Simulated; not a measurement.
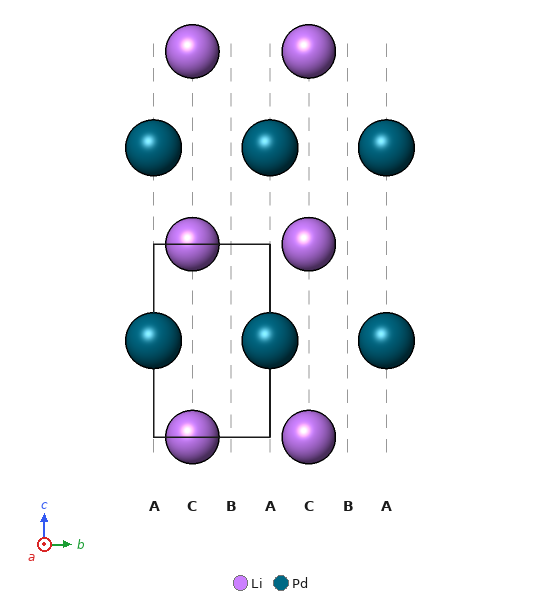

Projection along an edge of the hexagonal mesh, stacking direction c upwards. The dashed lines mark the three columns A (0, 0), B (1/3, 2/3) and C (2/3, 1/3). The sequence starts with the first layer at or above the cell's origin.

LiPd: the geometry relaxed at a target pressure of 15 GPa with DFT PBE, scalar-relativistic, plane waves, PAW.

Give the sequence of layers in one repeat, with element and column.

Li(C) – Pd(A) (two layers in 3.88 Å).

Taking all atoms as equal spheres, what packing is it?

As equal spheres, CA: hexagonal close packing.

Timing: the run behind this (2 atoms in its input) took 38 s of wall time on one thread (processor not recorded). The program was a development build.
